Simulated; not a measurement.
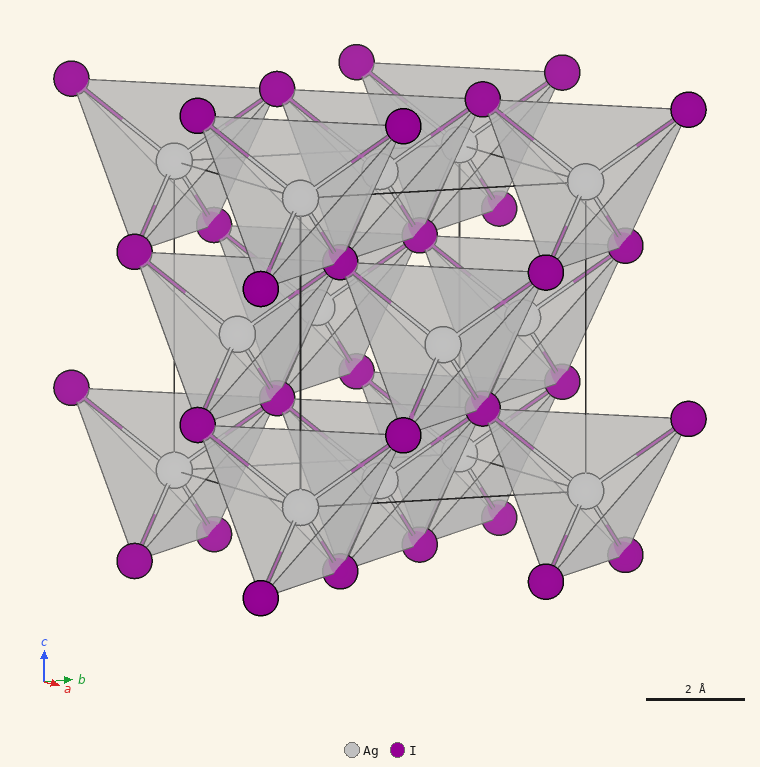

Fig. 1: The structure (polyhedral view of the cell 4 times as large as that of the calculation, set on its symmetry axes, seen slightly off an axis; polyhedra are completed across the faces of the cell). An atom can appear more than once, as a periodic image.

**AgI: phonon calculation (part 1 of 2)**

AgI (F-43m, 2 atoms in the cell), computed with DFT, PBEsol, all-electron LAPW, scalar-relativistic; harmonic phonons by finite displacements, no spin polarisation.

The structure derives from an entry of the Crystallography Open Database. It belongs to a series of runs on one base structure; here: volume scaled by 0.985.

## Input
```yaml
crystal:
  lattice:
    - [0.0, 3.20883871834, 3.20883871834]
    - [3.20883871834, 0.0, 3.20883871834]
    - [3.20883871834, 3.20883871834, 0.0]
  atoms:
    - { symbol: Ag, position: [0.0, 0.0, 0.0] }
    - { symbol: I, position: [0.75, 0.75, 0.75] }
kpoints:
  mp_grid: { grid: [6, 6, 6] }
scf:
  occupations: { method: fixed }
hamiltonian:
  xc: pbesol
  pseudopotentials: { kind: all_electron, lapw: { basis_error: 0.001 } }
phonons:
  qmesh: [2, 2, 2]
  qpath:
    path:
      - [0.0, 0.0, 0.0]
      - [-0.5, -0.5, 0.0]
      - [-0.375, -0.375, 0.25]
      - [-0.375, 0.0, 0.375]
      - [0.0, 0.0, 0.0]
      - [0.0, 0.0, 0.5]
      - [-0.5, -0.25, 0.25]
      - [-0.5, -0.5, 0.0]
    npoints: 6
  temperatures: { t_min: 0, t_max: 1000, t_step: 100 }
```

Launched with:
```bash
dft run input.yaml --threads 1 --pin off --max-ram 3072MiB --backend cpu --events-out ev --progress --plain --runs-dir out
```

## The program's output
```
LAPW: plane waves up to 8.515 Å⁻¹, error target 1.0e-3 eV per atom; small_component_spin mean_spin; Ag in spheres of 1.359 Å, 29 of its electrons in bands, Dirac shells []; I in spheres of 1.336 Å, 25 of its electrons in bands, Dirac shells [] (how accurate: hamiltonian.pseudopotentials.lapw.basis_error, Limitations)
Engine: dft, aarch64-unknown-linux-gnu
Pseudopotentials: kind: all_electron
Pseudopotential: Ag, LAPW, valence charge 29, lapw/all_electron/scalar/gaussian/Ag, Koelling and Harmon's equation, gaussian nucleus
Pseudopotential: I, LAPW, valence charge 25, lapw/all_electron/scalar/gaussian/I, Koelling and Harmon's equation, gaussian nucleus
Functional definition: PBEsol
  exchange = pbesol_x
  correlation = pbesol_c
davidson cushion auto → on  (no smearing: the cushion is to keep the highest requested band from converging to the state above it; pin scf.eigensolver.cushion to override)
Crystal: 4 atoms, lattice volume = 132.161 Å³
Basis set: ecut = 276.21806946733534 eV, 1393 PW (Γ), FFT grids on a1, a2, −a1+a2+a3, exchange–correlation at level 2
Bands: 65, of which v1, the nominal top of the filled ones, is band 54 counted from 1 (53 counted from 0)
Symmetry: 16 space group operations
k-points: 20 of 108 (time reversal used)
Non-local potential: Ag, projectors of the file, none
Non-local potential: I, projectors of the file, none
Initial density: superposition of atomic densities (chi_scale 0.1, normalization cell, long waves kept (reshape's long-wave potential 0.00 eV rms))
Initial wavefunctions: plane waves of lowest kinetic energy (no species holds an atomic orbital)
Functional: x = pbesol(κ = 0.804, μ = 0.12345679012345678), c = pbesol(β = 0.046)
iter 1 solved again at ethr=2.35e-4 eV; its pass at ethr=1.00e-1 eV (dr2=2.54e-1 eV) is discarded
SCF iter   1: F=—  HF=-676299.575353 eV  |F-HF|=—  |Δ(HF+E_count)|=         —  Δρ=1.23e-2  dr2=2.57e-1  ethr=2.35e-4  ⟨swp⟩=3.0  Hψ=8186  notcnv=0
preconditioner: auto → Resta (q_TF=auto, 2.638 Å⁻¹)  ε∞=4.4  [insulator: Δε(μ)=1.006 eV  Ē_g=10.447 eV  n_scr=36 (ndim 8)  ℏωp=19.4 eV  f_vac=0.292  ε∞_Penn≈4.4]
SCF iter   2: F=—  HF=-676299.403015 eV  |F-HF|=—  |Δ(HF+E_count)|=   1.72e-1  Δρ=5.16e-3  dr2=3.73e-2  ethr=2.35e-4  ⟨swp⟩=3.0  Hψ=4070  notcnv=0
SCF iter   3: F=—  HF=-676299.365244 eV  |F-HF|=—  |Δ(HF+E_count)|=   3.78e-2  Δρ=4.44e-3  dr2=3.08e-2  ethr=3.45e-5  ⟨swp⟩=2.1  Hψ=3944  notcnv=0
iter 4 solved again at ethr=2.62e-6 eV; its pass at ethr=2.85e-5 eV (dr2=2.83e-3 eV) is discarded
SCF iter   4: F=—  HF=-676299.360282 eV  |F-HF|=—  |Δ(HF+E_count)|=   4.96e-3  Δρ=1.26e-3  dr2=2.82e-3  ethr=2.62e-6  ⟨swp⟩=2.0  Hψ=6799  notcnv=0
SCF iter   5: F=—  HF=-676299.360751 eV  |F-HF|=—  |Δ(HF+E_count)|=   4.70e-4  Δρ=2.21e-4  dr2=1.40e-4  ethr=2.61e-6  ⟨swp⟩=3.0  Hψ=4143  notcnv=0
SCF iter   6: F=—  HF=-676299.360839 eV  |F-HF|=—  |Δ(HF+E_count)|=   8.75e-5  Δρ=1.09e-4  dr2=2.27e-5  ethr=1.29e-7  ⟨swp⟩=3.3  Hψ=4270  notcnv=0
SCF iter   7: F=—  HF=-676299.360892 eV  |F-HF|=—  |Δ(HF+E_count)|=   5.29e-5  Δρ=4.19e-5  dr2=4.43e-6  ethr=2.10e-8  ⟨swp⟩=4.0  Hψ=4459  notcnv=0
SCF iter   8: F=—  HF=-676299.360904 eV  |F-HF|=—  |Δ(HF+E_count)|=   1.25e-5  Δρ=9.58e-6  dr2=2.74e-7  ethr=4.10e-9  ⟨swp⟩=4.0  Hψ=4628  notcnv=0
SCF iter   9: F=—  HF=-676299.360904 eV  |F-HF|=—  |Δ(HF+E_count)|=   2.24e-7  Δρ=2.56e-6  dr2=1.71e-8  ethr=2.54e-10  ⟨swp⟩=4.0  Hψ=4477  notcnv=0
SCF iter  10: F=—  HF=-676299.360904 eV  |F-HF|=—  |Δ(HF+E_count)|=   3.49e-9  Δρ=3.77e-7  dr2=2.46e-10  ethr=1.67e-11 (applied; sched 1.58e-11)  ⟨swp⟩=3.2  Hψ=4295  notcnv=0
SCF iter  11: F=-676299.360904 eV  HF=-676299.360904 eV  |F-HF|=1.05e-9  |Δ(HF+E_count)|=  4.66e-10  Δρ=1.36e-7  dr2=3.40e-11  ethr=1.58e-11 (applied; sched 1.00e-12)  ⟨swp⟩=3.0  Hψ=4054  notcnv=0
SCF 1 converged in 11 iterations: F = -676299.360904 eV  dr2 = 3.40e-11
Symmetry: 1 space group operations
k-points: 56 of 108 (time reversal used)
Initial density: handed on by an earlier stage of this run
Initial wavefunctions: plane waves of lowest kinetic energy (no species holds an atomic orbital; no wavefunctions were taken with the density)
iter 1 solved again at ethr=7.87e-8 eV; its pass at ethr=1.00e-1 eV (dr2=8.50e-5 eV) is discarded
SCF iter   1: F=—  HF=-676299.360779 eV  |F-HF|=—  |Δ(HF+E_count)|=         —  Δρ=1.17e-4  dr2=4.23e-5  ethr=7.87e-8  ⟨swp⟩=7.0  Hψ=28944  notcnv=0
preconditioner: auto → Resta (q_TF=auto, 2.638 Å⁻¹)  ε∞=4.2  [insulator: Δε(μ)=1.192 eV  Ē_g=10.756 eV  n_scr=36 (ndim 8)  ℏωp=19.4 eV  f_vac=0.296  ε∞_Penn≈4.2]
SCF iter   2: F=—  HF=-676299.360767 eV  |F-HF|=—  |Δ(HF+E_count)|=   1.13e-5  Δρ=5.66e-5  dr2=1.01e-5  ethr=3.92e-8  ⟨swp⟩=2.2  Hψ=11042  notcnv=0
iter 3 solved again at ethr=8.27e-10 eV; its pass at ethr=9.35e-9 eV (dr2=8.94e-7 eV) is discarded
SCF iter   3: F=—  HF=-676299.360765 eV  |F-HF|=—  |Δ(HF+E_count)|=   2.31e-6  Δρ=1.66e-5  dr2=8.92e-7  ethr=8.27e-10  ⟨swp⟩=2.0  Hψ=19345  notcnv=0
SCF iter   4: F=—  HF=-676299.360765 eV  |F-HF|=—  |Δ(HF+E_count)|=   1.37e-7  Δρ=3.73e-6  dr2=2.10e-8  ethr=8.26e-10  ⟨swp⟩=3.0  Hψ=11614  notcnv=0
SCF iter   5: F=—  HF=-676299.360765 eV  |F-HF|=—  |Δ(HF+E_count)|=   4.31e-9  Δρ=1.81e-6  dr2=6.18e-9  ethr=1.94e-11  ⟨swp⟩=3.0  Hψ=11762  notcnv=0
SCF iter   6: F=—  HF=-676299.360765 eV  |F-HF|=—  |Δ(HF+E_count)|=   7.10e-9  Δρ=1.05e-6  dr2=2.12e-9  ethr=1.56e-11 (applied; sched 5.72e-12)  ⟨swp⟩=3.0  Hψ=11246  notcnv=0
SCF iter   7: F=-676299.360765 eV  HF=-676299.360765 eV  |F-HF|=6.98e-10  |Δ(HF+E_count)|=   2.56e-9  Δρ=4.78e-7  dr2=5.19e-10  ethr=1.57e-11 (applied; sched 1.96e-12)  ⟨swp⟩=3.0  Hψ=11374  notcnv=0
SCF 2 converged in 7 iterations: F = -676299.360765 eV  dr2 = 5.19e-10
iter 1 solved again at ethr=8.49e-8 eV; its pass at ethr=1.00e-1 eV (dr2=9.17e-5 eV) is discarded
SCF iter   1: F=—  HF=-676299.360721 eV  |F-HF|=—  |Δ(HF+E_count)|=         —  Δρ=1.27e-4  dr2=4.81e-5  ethr=8.49e-8  ⟨swp⟩=6.8  Hψ=28903  notcnv=0
SCF iter   2: F=—  HF=-676299.360709 eV  |F-HF|=—  |Δ(HF+E_count)|=   1.18e-5  Δρ=6.62e-5  dr2=1.31e-5  ethr=4.46e-8  ⟨swp⟩=2.4  Hψ=11053  notcnv=0
SCF iter   3: F=—  HF=-676299.360707 eV  |F-HF|=—  |Δ(HF+E_count)|=   1.84e-6  Δρ=2.47e-5  dr2=1.35e-6  ethr=1.21e-8  ⟨swp⟩=3.0  Hψ=11409  notcnv=0
SCF iter   4: F=—  HF=-676299.360706 eV  |F-HF|=—  |Δ(HF+E_count)|=   8.73e-7  Δρ=1.18e-5  dr2=3.64e-7  ethr=1.25e-9  ⟨swp⟩=3.0  Hψ=11222  notcnv=0
iter 5 solved again at ethr=1.77e-11 eV; its pass at ethr=3.37e-10 eV (dr2=1.91e-8 eV) is discarded
SCF iter   5: F=—  HF=-676299.360706 eV  |F-HF|=—  |Δ(HF+E_count)|=   2.63e-8  Δρ=3.36e-6  dr2=1.91e-8  ethr=1.77e-11  ⟨swp⟩=2.0  Hψ=19622  notcnv=0
SCF iter   6: F=—  HF=-676299.360706 eV  |F-HF|=—  |Δ(HF+E_count)|=   1.00e-8  Δρ=1.04e-6  dr2=1.81e-9  ethr=1.77e-11  ⟨swp⟩=3.0  Hψ=11775  notcnv=0
SCF iter   7: F=-676299.360706 eV  HF=-676299.360706 eV  |F-HF|=4.66e-10  |Δ(HF+E_count)|=   1.51e-9  Δρ=3.96e-7  dr2=3.20e-10  ethr=1.59e-11 (applied; sched 1.67e-12)  ⟨swp⟩=3.0  Hψ=11504  notcnv=0
SCF 3 converged in 7 iterations: F = -676299.360706 eV  dr2 = 3.20e-10
Basis set: ecut = 276.21806946733534 eV, 1401 PW (Γ), FFT grids on a1, a2, −a2+a3, exchange–correlation at level 2
Symmetry: 12 space group operations
k-points: 16 of 108 (time reversal used)
iter 1 solved again at ethr=2.35e-4 eV; its pass at ethr=1.00e-1 eV (dr2=2.53e-1 eV) is discarded
SCF iter   1: F=—  HF=-676299.575357 eV  |F-HF|=—  |Δ(HF+E_count)|=         —  Δρ=1.23e-2  dr2=2.57e-1  ethr=2.35e-4  ⟨swp⟩=3.0  Hψ=6527  notcnv=0
preconditioner: auto → Resta (q_TF=auto, 2.638 Å⁻¹)  ε∞=4.4  [insulator: Δε(μ)=1.006 eV  Ē_g=10.438 eV  n_scr=36 (ndim 8)  ℏωp=19.4 eV  f_vac=0.292  ε∞_Penn≈4.4]
SCF iter   2: F=—  HF=-676299.403010 eV  |F-HF|=—  |Δ(HF+E_count)|=   1.72e-1  Δρ=5.16e-3  dr2=3.73e-2  ethr=2.35e-4  ⟨swp⟩=3.0  Hψ=3249  notcnv=0
SCF iter   3: F=—  HF=-676299.365247 eV  |F-HF|=—  |Δ(HF+E_count)|=   3.78e-2  Δρ=4.44e-3  dr2=3.08e-2  ethr=3.45e-5  ⟨swp⟩=2.1  Hψ=3153  notcnv=0
iter 4 solved again at ethr=2.62e-6 eV; its pass at ethr=2.85e-5 eV (dr2=2.83e-3 eV) is discarded
SCF iter   4: F=—  HF=-676299.360281 eV  |F-HF|=—  |Δ(HF+E_count)|=   4.97e-3  Δρ=1.26e-3  dr2=2.82e-3  ethr=2.62e-6  ⟨swp⟩=2.0  Hψ=5440  notcnv=0
SCF iter   5: F=—  HF=-676299.360751 eV  |F-HF|=—  |Δ(HF+E_count)|=   4.70e-4  Δρ=2.21e-4  dr2=1.40e-4  ethr=2.62e-6  ⟨swp⟩=3.0  Hψ=3315  notcnv=0
SCF iter   6: F=—  HF=-676299.360838 eV  |F-HF|=—  |Δ(HF+E_count)|=   8.77e-5  Δρ=1.09e-4  dr2=2.27e-5  ethr=1.30e-7  ⟨swp⟩=3.6  Hψ=3419  notcnv=0
SCF iter   7: F=—  HF=-676299.360892 eV  |F-HF|=—  |Δ(HF+E_count)|=   5.31e-5  Δρ=4.19e-5  dr2=4.44e-6  ethr=2.11e-8  ⟨swp⟩=4.0  Hψ=3560  notcnv=0
SCF iter   8: F=—  HF=-676299.360904 eV  |F-HF|=—  |Δ(HF+E_count)|=   1.25e-5  Δρ=9.60e-6  dr2=2.76e-7  ethr=4.11e-9  ⟨swp⟩=4.0  Hψ=3692  notcnv=0
SCF iter   9: F=—  HF=-676299.360904 eV  |F-HF|=—  |Δ(HF+E_count)|=   2.25e-7  Δρ=2.56e-6  dr2=1.71e-8  ethr=2.55e-10  ⟨swp⟩=4.0  Hψ=3578  notcnv=0
SCF iter  10: F=—  HF=-676299.360904 eV  |F-HF|=—  |Δ(HF+E_count)|=   3.96e-9  Δρ=3.79e-7  dr2=2.47e-10  ethr=1.67e-11 (applied; sched 1.59e-11)  ⟨swp⟩=3.4  Hψ=3436  notcnv=0
SCF iter  11: F=-676299.360904 eV  HF=-676299.360904 eV  |F-HF|=1.16e-10  |Δ(HF+E_count)|=  4.66e-10  Δρ=1.37e-7  dr2=3.44e-11  ethr=1.57e-11 (applied; sched 1.00e-12)  ⟨swp⟩=3.0  Hψ=3247  notcnv=0
SCF 4 converged in 11 iterations: F = -676299.360904 eV  dr2 = 3.44e-11
Symmetry: 2 space group operations
k-points: 34 of 108 (time reversal used)
iter 1 solved again at ethr=8.58e-8 eV; its pass at ethr=1.00e-1 eV (dr2=9.27e-5 eV) is discarded
SCF iter   1: F=—  HF=-676299.360780 eV  |F-HF|=—  |Δ(HF+E_count)|=         —  Δρ=1.18e-4  dr2=5.00e-5  ethr=8.58e-8  ⟨swp⟩=5.4  Hψ=17452  notcnv=0
preconditioner: auto → Resta (q_TF=auto, 2.638 Å⁻¹)  ε∞=4.3  [insulator: Δε(μ)=1.192 eV  Ē_g=10.747 eV  n_scr=36 (ndim 8)  ℏωp=19.4 eV  f_vac=0.297  ε∞_Penn≈4.3]
SCF iter   2: F=—  HF=-676299.360768 eV  |F-HF|=—  |Δ(HF+E_count)|=   1.24e-5  Δρ=5.62e-5  dr2=1.05e-5  ethr=4.63e-8  ⟨swp⟩=2.9  Hψ=6748  notcnv=0  defer=1
SCF iter   3: F=—  HF=-676299.360766 eV  |F-HF|=—  |Δ(HF+E_count)|=   2.34e-6  Δρ=1.77e-5  dr2=1.08e-6  ethr=9.75e-9  ⟨swp⟩=3.0  Hψ=6833  notcnv=0  defer=1
SCF iter   4: F=—  HF=-676299.360765 eV  |F-HF|=—  |Δ(HF+E_count)|=   6.89e-8  Δρ=6.46e-6  dr2=1.30e-7  ethr=1.00e-9  ⟨swp⟩=3.0  Hψ=7040  notcnv=0
SCF iter   5: F=—  HF=-676299.360765 eV  |F-HF|=—  |Δ(HF+E_count)|=   1.53e-7  Δρ=2.83e-6  dr2=1.82e-8  ethr=1.20e-10  ⟨swp⟩=3.0  Hψ=6863  notcnv=0
SCF iter   6: F=—  HF=-676299.360765 eV  |F-HF|=—  |Δ(HF+E_count)|=   6.52e-9  Δρ=1.22e-6  dr2=3.88e-9  ethr=1.69e-11  ⟨swp⟩=3.0  Hψ=7112  notcnv=0
SCF iter   7: F=-676299.360765 eV  HF=-676299.360765 eV  |F-HF|=6.98e-10  |Δ(HF+E_count)|=   2.79e-9  Δρ=4.75e-7  dr2=7.17e-10  ethr=1.60e-11 (applied; sched 3.59e-12)  ⟨swp⟩=3.0  Hψ=7062  notcnv=0
SCF 5 converged in 7 iterations: F = -676299.360765 eV  dr2 = 7.17e-10
iter 1 solved again at ethr=8.54e-8 eV; its pass at ethr=1.00e-1 eV (dr2=9.22e-5 eV) is discarded
SCF iter   1: F=—  HF=-676299.360780 eV  |F-HF|=—  |Δ(HF+E_count)|=         —  Δρ=1.17e-4  dr2=4.95e-5  ethr=8.54e-8  ⟨swp⟩=5.6  Hψ=17463  notcnv=0
SCF iter   2: F=—  HF=-676299.360768 eV  |F-HF|=—  |Δ(HF+E_count)|=   1.22e-5  Δρ=5.60e-5  dr2=1.04e-5  ethr=4.58e-8  ⟨swp⟩=2.8  Hψ=6741  notcnv=0
SCF iter   3: F=—  HF=-676299.360765 eV  |F-HF|=—  |Δ(HF+E_count)|=   2.30e-6  Δρ=1.77e-5  dr2=1.08e-6  ethr=9.65e-9  ⟨swp⟩=3.0  Hψ=6832  notcnv=0
SCF iter   4: F=—  HF=-676299.360765 eV  |F-HF|=—  |Δ(HF+E_count)|=   6.36e-8  Δρ=6.71e-6  dr2=1.39e-7  ethr=1.00e-9  ⟨swp⟩=3.0  Hψ=7036  notcnv=0
SCF iter   5: F=—  HF=-676299.360765 eV  |F-HF|=—  |Δ(HF+E_count)|=   1.67e-7  Δρ=2.84e-6  dr2=1.83e-8  ethr=1.28e-10  ⟨swp⟩=3.0  Hψ=6867  notcnv=0
SCF iter   6: F=—  HF=-676299.360765 eV  |F-HF|=—  |Δ(HF+E_count)|=   7.68e-9  Δρ=1.20e-6  dr2=3.73e-9  ethr=1.69e-11  ⟨swp⟩=3.0  Hψ=7119  notcnv=0
SCF iter   7: F=-676299.360765 eV  HF=-676299.360765 eV  |F-HF|=3.49e-10  |Δ(HF+E_count)|=   2.56e-9  Δρ=4.66e-7  dr2=6.87e-10  ethr=1.60e-11 (applied; sched 3.45e-12)  ⟨swp⟩=3.0  Hψ=7062  notcnv=0
SCF 6 converged in 7 iterations: F = -676299.360765 eV  dr2 = 6.87e-10
iter 1 solved again at ethr=8.46e-8 eV; its pass at ethr=1.00e-1 eV (dr2=9.14e-5 eV) is discarded
```

Timing: the PBEsol phonon run behind this took 18 min (wall time) on one thread of Arm Neoverse V2, with a peak memory of 0.83 GiB. The host was shared, and the program was a development build.
